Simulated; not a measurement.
## Ni: geometry relaxation (part 2 of 2)

Ni (R-3m, 3 atoms in the cell); DFT PBE, scalar-relativistic, plane waves, PAW, spin-polarised; cutoff 420 eV, 9×9×16 k-mesh, Gaussian smearing of 0.1 eV, collinear spins. The structure derives from a Materials Project entry. It belongs to a series of runs on one base structure; here: film's bulk on the substrate's plane, third vector and atoms relaxed.

Geometry of the input (Å; fractional positions):
```
4.1973  0.0000  0.0000
-2.0987  3.6350  0.0000
-1.3991  0.0000  2.0966
Ni 0.3333  0.6667  0.0000
Ni 0.0000  0.0000  0.0000
Ni 0.6667  0.3333  0.0000
```

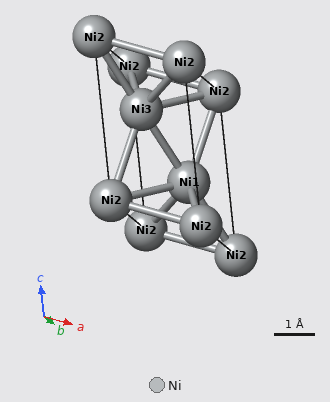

Figure 1. The geometry at step 3 of the log (ball-and-stick view of the reduced cell, seen at an oblique angle; atoms are numbered from 1 in the order of the input).

## Log, continued
```
SCF iter   1: F=—  HF=-17519.109966 eV  |F-HF|=—  |Δ(HF+E_count)|=         —  Δρ=4.04e-5 (↑1.67e-5 ↓4.04e-5)  dr2=4.59e-7  dr2_m=5.78e-8  M=1.870 μB ∫|m|=2.131 μB  β_m=0.65  ethr=1.22e-9  ⟨swp⟩=4.4  Hψ=175456  notcnv=0
preconditioner: auto → none  [metal: Δε(μ)=0.001 eV  Ē_g=9.700 eV  σ=0.100 eV  W_gap=0.01  n_scr=2 (ndim 8)  ℏωp=36.3 eV  f_vac=0.000  D(μ)=5.00/eV (n_scr^D=82)]
SCF iter   2: F=—  HF=-17519.109966 eV  |F-HF|=—  |Δ(HF+E_count)|=   2.87e-7  Δρ=9.75e-6 (↑7.57e-6 ↓9.75e-6)  dr2=2.92e-8  dr2_m=1.60e-9  M=1.870 μB ∫|m|=2.131 μB  β_m=0.52  ethr=8.51e-10  ⟨swp⟩=2.0  Hψ=32794  notcnv=0
SCF iter   3: F=—  HF=-17519.109966 eV  |F-HF|=—  |Δ(HF+E_count)|=   2.09e-7  Δρ=1.20e-5 (↑1.20e-5 ↓7.24e-6)  dr2=4.63e-8  dr2_m=3.99e-9  M=1.870 μB ∫|m|=2.131 μB  β_m=0.45  ethr=5.40e-11  ⟨swp⟩=2.0  Hψ=45096  notcnv=0
SCF iter   4: F=—  HF=-17519.109966 eV  |F-HF|=—  |Δ(HF+E_count)|=   3.30e-8  Δρ=9.53e-6 (↑2.19e-6 ↓9.53e-6)  dr2=1.63e-8  dr2_m=7.23e-9  M=1.870 μB ∫|m|=2.131 μB  β_m=0.72  ethr=5.40e-11  ⟨swp⟩=2.5  Hψ=41283  notcnv=0
SCF iter   5: F=—  HF=-17519.109966 eV  |F-HF|=—  |Δ(HF+E_count)|=   1.42e-7  Δρ=6.40e-6 (↑1.15e-6 ↓6.40e-6)  dr2=7.63e-9  dr2_m=2.87e-9  M=1.870 μB ∫|m|=2.131 μB  β_m=0.86  ethr=3.01e-11  ⟨swp⟩=2.1  Hψ=38325  notcnv=0
SCF iter   6: F=—  HF=-17519.109967 eV  |F-HF|=—  |Δ(HF+E_count)|=   4.12e-8  Δρ=1.21e-6 (↑7.30e-7 ↓1.21e-6)  dr2=5.73e-10  dr2_m=2.66e-11  M=1.869 μB ∫|m|=2.131 μB  β_m=0.85  ethr=1.41e-11  ⟨swp⟩=2.0  Hψ=44210  notcnv=0
SCF iter   7: F=—  HF=-17519.109967 eV  |F-HF|=—  |Δ(HF+E_count)|=  9.46e-11  Δρ=2.63e-7 (↑1.96e-7 ↓2.63e-7)  dr2=3.27e-11  dr2_m=1.34e-12  M=1.869 μB ∫|m|=2.131 μB  β_m=0.93  ethr=1.06e-12  ⟨swp⟩=2.0  Hψ=33157  notcnv=0
SCF iter   8: F=-17519.109967 eV  HF=-17519.109967 eV  |F-HF|=0.00e0  |Δ(HF+E_count)|=    0.00e0  Δρ=4.44e-8 (↑3.22e-8 ↓4.44e-8)  dr2=9.54e-13  dr2_m=2.49e-14  M=1.869 μB ∫|m|=2.131 μB  ethr=1.00e-12  ⟨swp⟩=4.1  Hψ=109901  notcnv=0
SCF 5 converged in 8 iterations: F = -17519.109967 eV  dr2 = 9.54e-13
relax step   5: F+E_penalty+E_count = -17519.10996653 eV  Δ(F+E_penalty+E_count) = +2.266e-4 eV  max|allowed force component| = 5.820e-29 eV/Å  Δτ_max = 0.0000 Å  P = +8.624 GPa  Ω = 31.471 Å³  fix = [a, b, gamma]  reactions: a +10.335, b +15.512 GPa; gamma -2.989 GPa/rad  stress off target by 2.69e-2 GPa on what of the cell is left free  SCF on the basis re-selected at this cell (its energy is not comparable with the rows above)  (8 SCF iters)
```

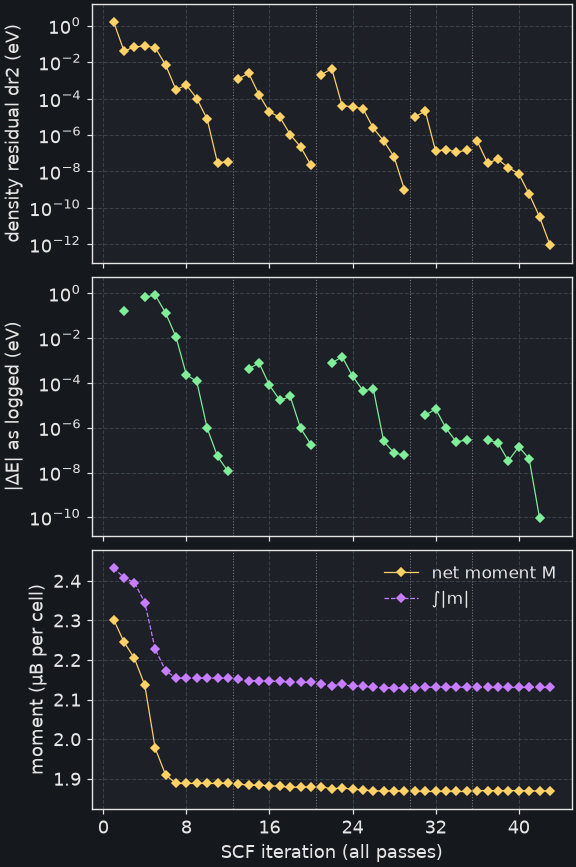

Figure 2. Convergence of the self-consistent field: density residual dr2, size of the energy change and magnetic moment against the SCF iteration. The dotted lines part the SCF passes of the relaxation: geometry steps, rejected trials and re-solves on a re-selected basis. The 5 passes take 6 to 12 iterations each, 43 in all. The net moment goes from 2.3 to 1.9 μB per cell.

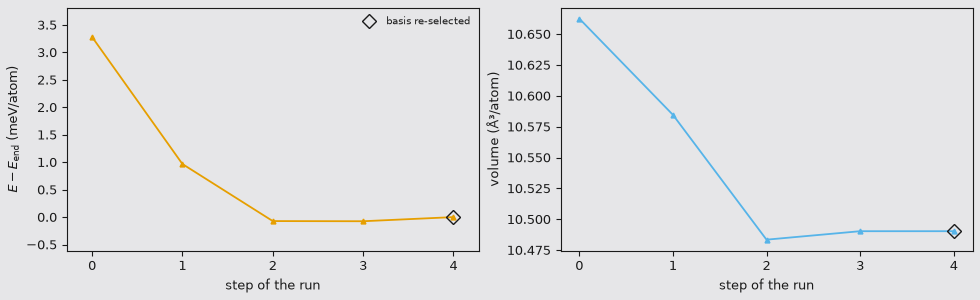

Figure 3. Progress of the relaxation, step by step (the first geometry is step 0 here and step 1 in the log).

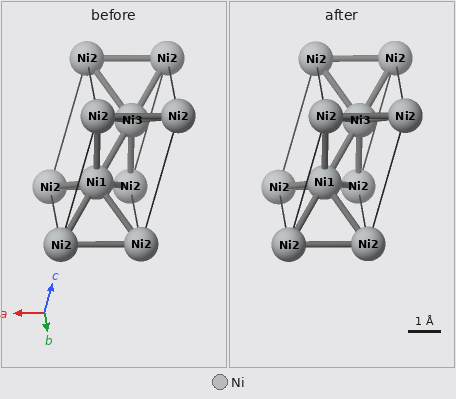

Figure 4. Before (left) and after (right) the relaxation, at one scale (ball-and-stick view of the reduced cell, seen at an oblique angle). After 3 geometry steps the energy has fallen by 3.4 meV per atom. All forces vanish by symmetry, so only the cell relaxes. The pressure goes from 5.31 to 8.62 GPa. No atom moves by more than 0.005 Å relative to the cell. The drawn cell changes as follows: a 2.521 → 2.492 Å (−1.1 %), b 3.497 → 3.477 Å (−0.6 %), c stays at 4.197 Å, α 113.6° → 113.7°, β 106.1° → 106.3°, γ 93.1° → 92.3°; the volume changes by −1.6 %. Among the contacts that change: Ni1–Ni1 2.521 → 2.492 Å. The space group, which depends on the tolerance, stays R-3m (No. 166). A last SCF at the same geometry on a re-selected plane-wave basis shifts the energy by +0.1 meV per atom. (Atoms are counted from 1 in the order of the input.)

```
basis re-selected at this cell: Δ(F+E_penalty+E_count) = +2.266e-4 eV, ΔP = +0.011 GPa vs the last step (what re-selecting the basis moved, of the pressure what is left beyond the Pulay correction that the steps carried, after the strain that the cell walked since its last selection, with what the two solves' SCF thresholds leave and, on support functions, any second-order correction that the steps lacked; it is no measure of the basis error at this ecutwfc). This SCF's stress stands 2.69e-2 GPa from its target on what of the cell is left free (relax.cell.stress_tol is 1.00e-1 GPa) and its largest allowed force component is 5.82e-29 eV/Å (relax.f_tol is 1.00e-2 eV/Å): within both
SCF converged after 8 iterations
Magnetization: 1.8694 μB (27.9347 up, 26.0653 down)
Absolute magnetization: 2.1333 μB (∫|ρ↑−ρ↓|, with the PAW one-centre terms)
Spin contamination: 0.0201 ħ² per cell (⟨S²⟩ above its minimum at these occupations)
Per-site moments (μB) at R_I (Å): [(0.6618314728948319, 0.999620675735), (0.6618314728948318, 0.999620675735), (0.6618314728948325, 0.999620675735)]
Free energy (F): -17519.109967 eV
Harris-Foulkes:  -17519.109967 eV  (|F-HF|=0.00e0)
Internal energy: -17519.084967 eV  (E = F + TS)
E sigma→0 (E₀):  -17519.097467 eV
Entropy (-TS):   -0.025000 eV (-8.333 meV/atom)
Fermi energy:    19.035791 eV
--- Per-component energies (eV) ---
  E_band       = -811.465091
  E_kinetic    = 848.706111
  E_local      = -10134.611212  (includes V_loc(G=0)·N_el)
  E_nonlocal   = 1905.637330
  E_hartree    = 4235.789190
  E_xc         = -255.570781
  E_vxc        = -329.640782  (∫ρ·V_xc dr)
  E_paw        = -4887.890753  (= ΣΔE_a)
  E_vpaw       = -1573.136581  (= ΣTr[D̂ρ^β])
  E_aug_tail   = 0.001537  (compensation charges beyond the density's cutoff)
  E_ewald      = -9231.146388
  E_smearing   = -0.025000  (= −TS)
  E_closure    = -0.000000  (closes the sum)
  Σ components = -17519.109967   (vs F -17519.109967, Δ=0.00e0)
--- Forces (eV/Å), atoms counted from 1 ---
  atom   1  Ni     0.00000000     0.00000000     0.00000000
  atom   2  Ni     0.00000000     0.00000000     0.00000000
  atom   3  Ni    -0.00000000    -0.00000000     0.00000000
  max |Σ_I F_I| component: 1.89e-29 eV/Å
--- Stress (GPa, compression-positive) ---
       12.918536       0.000000       0.003785
        0.000000      12.928011      -0.000000
        0.003785      -0.000000       0.026818
  P = ⅓ Tr σ = 8.6245 GPa (86.245 kbar)
--- Band table (eV; the first three rows and the last of 730) ---
  k-point 0 ↑: bands = ["-84.7010", "-84.6490", "-84.6490", "-45.1368", "-45.1368", "-45.1206", "-45.1206", "-44.9762", "-44.9762", "-44.9540", "-44.9539", "-44.9113", "9.6500", "15.2272", "15.2272", "15.4284", "15.4284", "16.2455", "16.2455", "16.2881", "16.5555", "16.5559", "17.5311", "17.5311", "17.7519", "17.7530", "18.0934", "18.0934", "24.1662", "24.1662", "26.7570", "26.7570", "29.8905", "29.8905"]
  k-point 1 ↑: bands = ["-84.6997", "-84.6490", "-84.6490", "-45.1414", "-45.1414", "-45.1153", "-45.1153", "-44.9769", "-44.9769", "-44.9551", "-44.9550", "-44.9199", "9.7979", "15.2617", "15.2617", "15.4273", "15.4273", "16.1929", "16.1929", "16.2537", "16.5792", "16.5795", "17.4769", "17.4769", "17.7470", "17.7479", "18.1782", "18.1782", "24.2007", "24.2007", "26.4866", "26.4866", "30.4669", "30.4669"]
  k-point 2 ↑: bands = ["-84.6962", "-84.6490", "-84.6490", "-45.1466", "-45.1466", "-45.1088", "-45.1088", "-44.9782", "-44.9782", "-44.9581", "-44.9581", "-44.9440", "10.2335", "15.3377", "15.3377", "15.4200", "15.4200", "16.0900", "16.0900", "16.1634", "16.6355", "16.6359", "17.4095", "17.4095", "17.7458", "17.7465", "18.2999", "18.2999", "24.2734", "24.2734", "26.0912", "26.0912", "31.7950", "31.7950"]
  k-point 364 ↓: bands = ["-83.8493", "-83.8238", "-83.8238", "-44.3689", "-44.3689", "-44.2299", "-44.1950", "-44.1950", "-44.1699", "-44.1699", "-44.1612", "-44.1377", "11.5944", "14.7365", "14.7365", "16.5237", "16.5237", "16.5471", "17.1326", "17.1326", "17.5686", "17.5686", "17.6037", "17.8588", "17.8848", "18.5684", "19.1740", "19.1740", "20.6389", "20.6389", "27.1188", "27.1188", "37.2857", "37.2857"]
--- Relaxed structure (4 steps of the walk, 4 accepted, 1 SCFs on fresh bases) ---
  F+E_penalty+E_count = -17519.10996653 eV   max|allowed force component| = 5.820e-29 eV/Å   (the final SCF, on the basis selected at the relaxed cell)
  cell:  # Å, volume = 31.4709 Å³
    - [4.197318216670484, -2.886759685182113e-11, 0.0008358717168260978]
    - [-2.098659108310242, 3.6349842754144337, -0.0004179358584130836]
    - [-1.3986885528277473, 9.619640409674159e-12, 2.062418298783541]
  atoms:
    - { symbol: Ni, position: [0.3333333333333333, 0.6666666666666666, 4.848953865626349e-21] }
    - { symbol: Ni, position: [-2.6580172030047266e-38, -4.466813598642362e-55, -7.974051608824202e-38] }
    - { symbol: Ni, position: [0.6666666666666666, 0.33333333333333337, -2.710505431213761e-20] }
--- Löwdin populations: 3 sites ---
  site symbol       q [e]    m [muB]
     0     Ni     17.7799     0.6525
     1     Ni     17.7799     0.6525
     2     Ni     17.7799     0.6525
  spilling = 0.012229 (of n_electrons = 54.000000)
```

## File populations.tsv
```
# site	symbol	l	j	q_up	q_dn
# orbitals = lowdin
# n_electrons = 54.000000
# spilling = 0.012229
0	Ni	0_3S	-	0.997771	0.997847
0	Ni	0_4S	-	0.470107	0.482160
0	Ni	1_3P	-	2.998990	2.998959
0	Ni	2_3D	-	4.749347	4.084704
1	Ni	0_3S	-	0.997771	0.997847
1	Ni	0_4S	-	0.470107	0.482160
1	Ni	1_3P	-	2.998990	2.998959
1	Ni	2_3D	-	4.749347	4.084704
2	Ni	0_3S	-	0.997771	0.997847
2	Ni	0_4S	-	0.470107	0.482160
2	Ni	1_3P	-	2.998990	2.998959
2	Ni	2_3D	-	4.749347	4.084704
```

## Trajectory as extended XYZ (Å, eV, eV/Å), 5 frames, from step=1 to step=5
```
3
Lattice="4.1973 0.0000 0.0000 -2.0987 3.6350 0.0000 -1.3991 0.0000 2.0966" Properties=species:S:1:pos:R:3:forces:R:3 step=1 energy=-17519.10013 pressure_GPa=5.31
Ni    0.0000    2.4233    0.0000    0.0000   0.0000   0.0000
Ni    0.0000    0.0000    0.0000    0.0000   0.0000   0.0000
Ni    2.0987    1.2117    0.0000    0.0000   0.0000   0.0000
3
Lattice="4.1973 0.0000 0.0001 -2.0987 3.6350 -0.0000 -1.3991 0.0000 2.0812" Properties=species:S:1:pos:R:3:forces:R:3 step=2 energy=-17519.10707 pressure_GPa=6.75
Ni    0.0000    2.4233    0.0000    0.0000   0.0000   0.0000
Ni    0.0000    0.0000    0.0000    0.0000   0.0000   0.0000
Ni    2.0987    1.2117    0.0000    0.0000   0.0000   0.0000
3
Lattice="4.1973 0.0000 0.0007 -2.0987 3.6350 -0.0003 -1.3988 0.0000 2.0611" Properties=species:S:1:pos:R:3:forces:R:3 step=3 energy=-17519.11018 pressure_GPa=8.75
Ni    0.0000    2.4233    0.0000    0.0000   0.0000   0.0000
Ni    0.0000    0.0000    0.0000    0.0000   0.0000   0.0000
Ni    2.0987    1.2117    0.0003    0.0000   0.0000   0.0000
3
Lattice="4.1973 0.0000 0.0008 -2.0987 3.6350 -0.0004 -1.3987 0.0000 2.0624" Properties=species:S:1:pos:R:3:forces:R:3 step=4 energy=-17519.11019 pressure_GPa=8.61
Ni    0.0000    2.4233    0.0000    0.0000   0.0000   0.0000
Ni    0.0000    0.0000    0.0000    0.0000   0.0000   0.0000
Ni    2.0987    1.2117    0.0004    0.0000   0.0000   0.0000
3
Lattice="4.1973 0.0000 0.0008 -2.0987 3.6350 -0.0004 -1.3987 0.0000 2.0624" Properties=species:S:1:pos:R:3:forces:R:3 step=5 energy=-17519.10997 pressure_GPa=8.62
Ni    0.0000    2.4233    0.0000    0.0000   0.0000   0.0000
Ni    0.0000    0.0000    0.0000    0.0000   0.0000   0.0000
Ni    2.0987    1.2117    0.0004    0.0000   0.0000   0.0000
```

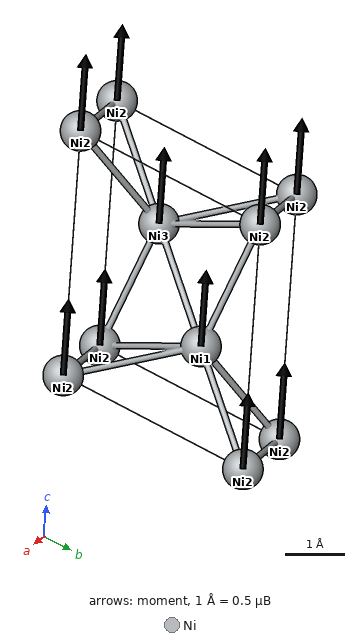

Figure 5. Magnetic moments of the sites as black arrows (ball-and-stick view of the reduced cell, seen slightly off an axis; atoms are numbered from 1 in the order of the input); small moments hardly show. The run is collinear, so the axis drawn is arbitrary. Site moments: all 3 Ni atoms (0.66 μB). They are counted near the atoms and needn't add up to the moment of the cell.

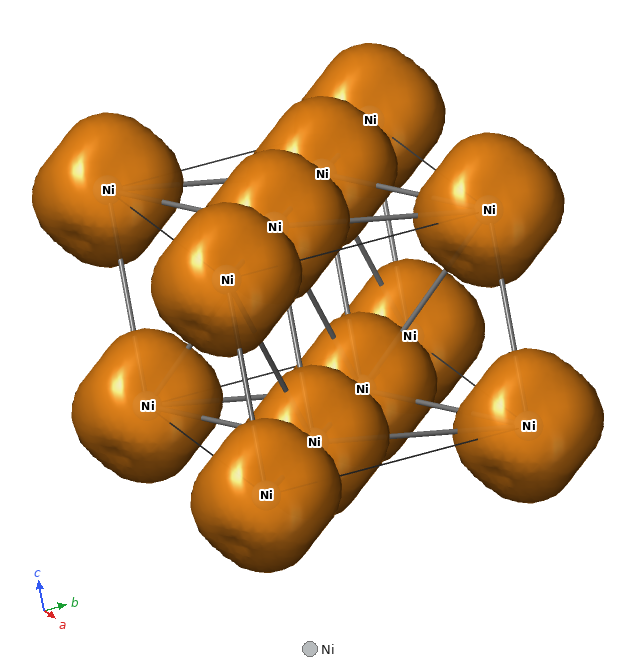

Figure 6. Isosurfaces of the spin density at +0.04 (orange) and −0.04 e/Å³ (purple), seen slightly off an axis. Sticks mark near contacts. The outline is the calculation cell. The cell of the calculation (3 atoms) carries 1.9 μB net. Only one sign reaches the isovalue. The fields are those of the smooth PAW valence density.

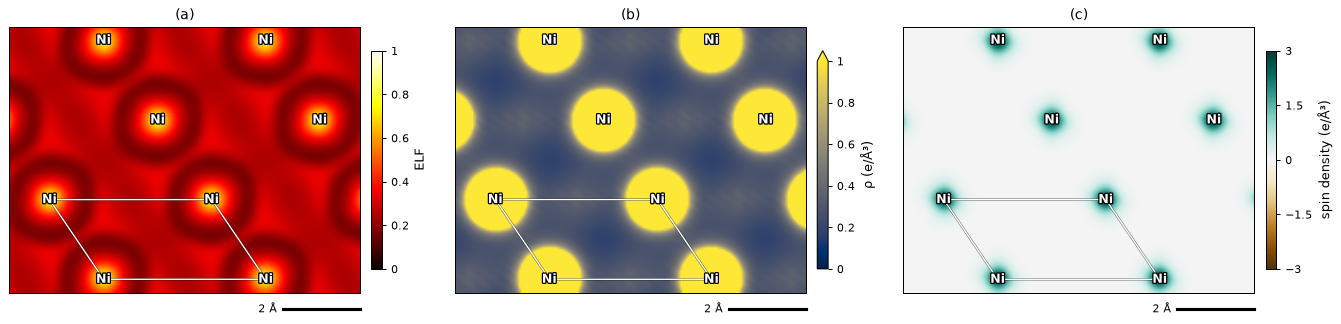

Figure 7. (a) ELF; (b) valence pseudo-density; (c) magnetisation density (up minus down) on the (010) plane of the calculation cell. The section cuts through Ni sites. Ni–Ni (2.49 Å): the density is about 0.32 e/Å³ at the midpoint; the ELF is about 0.25 at the midpoint; no localised pair between them. Away from the nuclei the density in this plane falls to 0.18 e/Å³ at its lowest. The strong features right at Ni lie inside the PAW spheres (semicore, d or f shells) and say nothing about bonding. The cell of the calculation (3 atoms) carries 1.9 μB net.

## Results in brief

- outcome: converged
- space group (tolerance 0.01 Å): R-3m (166)
- electrons treated: 54
- free energy: −17519.1100 eV
- Fermi energy: 19.036 eV
- gap on the k-point mesh: none (metallic)
- net moment of the cell: 1.87 μB
- integrated absolute moment: 2.13 μB
- pressure: 8.62 GPa
- final volume: 31.47 Å³
- largest force (length of the vector) at the end: under 0.001 eV/Å
- final cell: a = 4.197 Å, b = 4.197 Å, c = 2.492 Å, α = 73.71°, β = 124.13°, γ = 120.00°
- hardware: 4 threads of Intel Xeon (Sapphire Rapids), 192 GiB of memory available, shared host
- wall time: 98 s (CPU time 5.7 min)
- peak memory: 0.93 GiB
